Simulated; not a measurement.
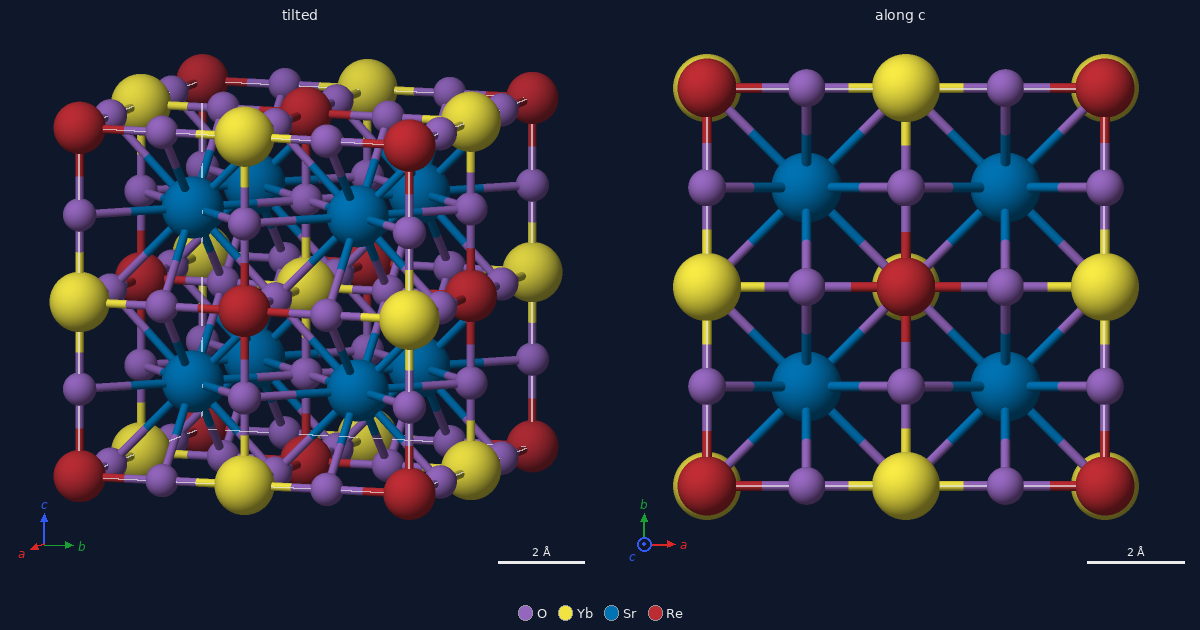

Crystal structure, ball-and-stick style, seen slightly off an axis and along the c axis. One conventional unit cell is framed, with atoms on its boundary repeated.

The cell is given by a = 8.246 Å, b = 8.246 Å, c = 8.246 Å, α = 90.00°, β = 90.00°, γ = 90.00°.

Pairs joined by sticks: O–Re up to 2.60 Å, O–Sr up to 3.39 Å, O–Yb up to 2.60 Å (cut-off distances).

The composition is Sr2YbReO6.

Q: Which Bravais lattice does it have?

A: Face-centred cubic.

Q: What structure family is shown?

A: Double perovskite (elpasolite, K₂NaAlF₆ type).

Q: How many neighbours does Yb have, and of what kind?

A: Six O in an octahedral arrangement at about 2.1 Å.

Q: Describe the connectivity.

A: The bonds build a three-dimensional framework.

Shown is a structure as deposited in the Crystallography Open Database, scaled to 103.4 % of the listed volume, as it stood before any relaxation. A calculation with the program used it as input.

At this level of theory the cell isn't at rest (force components up to 4.2 eV/Å), so its distances can differ from those at equilibrium, the more so the softer the solid.

Timing: the run behind this (10 atoms in its input) took 81 s of wall time on one thread (processor not recorded). The program was a development build.
